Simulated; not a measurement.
```
CELL_PARAMETERS angstrom
11.02031 0.00000 0.00000
0.00000 11.02031 0.00000
0.00000 0.00000 11.02031
ATOMIC_POSITIONS crystal
Cs 0.75000 0.25000 0.25000
Cs 0.25000 0.75000 0.25000
Cs 0.25000 0.25000 0.75000
Cs 0.75000 0.75000 0.75000
Cs 0.25000 0.25000 0.25000
Cs 0.75000 0.75000 0.25000
Cs 0.75000 0.25000 0.75000
Cs 0.25000 0.75000 0.75000
In 0.50000 0.00000 0.00000
In 0.00000 0.50000 0.00000
In 0.00000 0.00000 0.50000
In 0.50000 0.50000 0.50000
In 0.00000 0.00000 0.00000
In 0.50000 0.50000 0.00000
In 0.50000 0.00000 0.50000
In 0.00000 0.50000 0.50000
Cl 0.23012 0.00000 0.00000
Cl 0.73012 0.50000 0.00000
Cl 0.73012 0.00000 0.50000
Cl 0.23012 0.50000 0.50000
Cl 0.00000 0.00000 0.23012
Cl 0.50000 0.50000 0.23012
Cl 0.50000 0.00000 0.73012
Cl 0.00000 0.50000 0.73012
Cl 0.76988 0.00000 0.00000
Cl 0.26988 0.50000 0.00000
Cl 0.26988 0.00000 0.50000
Cl 0.76988 0.50000 0.50000
Cl 0.00000 0.23012 0.00000
Cl 0.50000 0.73012 0.00000
Cl 0.50000 0.23012 0.50000
Cl 0.00000 0.73012 0.50000
Cl 0.50000 0.26988 0.00000
Cl 0.00000 0.76988 0.00000
Cl 0.00000 0.26988 0.50000
Cl 0.50000 0.76988 0.50000
Cl 0.50000 0.00000 0.26988
Cl 0.00000 0.50000 0.26988
Cl 0.00000 0.00000 0.76988
Cl 0.50000 0.50000 0.76988
```

Space group Fm-3m; the calculation finds a residual pressure of about −2 GPa at this fixed cell. The cell comes from a database of computed structures, not from a measurement.

Computed with an electronic-structure code, DFT LDA, scalar-relativistic, plane waves, PAW.

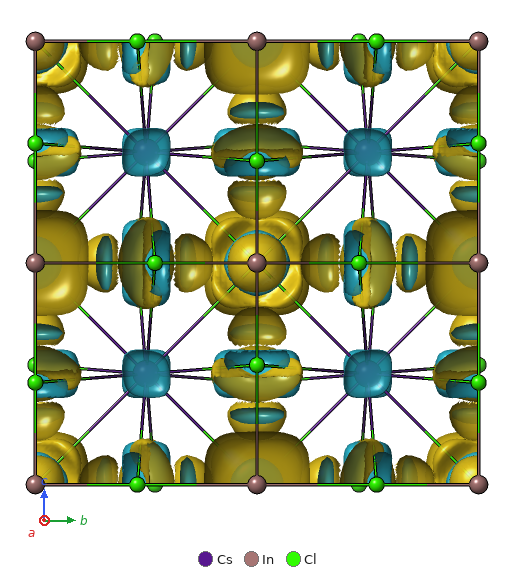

CsInCl$_{3}$. Density of the crystal less the densities of its Cs sublattice and of the rest (In and Cl), each computed alone with the atoms in place (the rest with spin, the Cs sublattice without): yellow surfaces at +0.006 and cyan ones at −0.006 e/Å³, in the conventional cell seen along the a axis (the regions close to the nuclei are left out). Cores are masked to 1.0 Å (Cs), 0.9 Å (In) and 0.7 Å (Cl).

The plotted fields are those of the smooth pseudo-waves, so they aren't physical inside the PAW spheres.

### What does the difference density show?

Over the whole cell, outside the masked cores, the largest gain lies at the edge of the masked cores of In and Cl, and the largest loss, 0.012 e/Å³, lies 1.3 Å from a chlorine nucleus and 1.7 Å from an indium one.
- About 0.4 e is rearranged for each Cs atom.
- By Bader's partition Cs carries +0.88 e, so it gives electrons to the rest.

### What is E(crystal) − E(Cs sublattice) − E(rest) for each Cs atom?

E(crystal) − E(Cs sublattice) − E(rest) is −5.4 eV for each Cs atom (negative: bound). The references are the frozen sublattices, not the elements, so this isn't a formation energy. A moment in a sublattice run without spin would make it less negative.

Timing: 3 timed runs behind this (inputs of 2 to 10 atoms) took 6.2 to 67 s of wall time each, on 2 threads of Arm Neoverse N1. Launch command: `dft run input.yaml --threads 2 --pin off --max-ram 4096MiB --backend cpu --events-out ev --progress --plain --runs-dir out`. The hosts were shared with other jobs. The program was a development build.
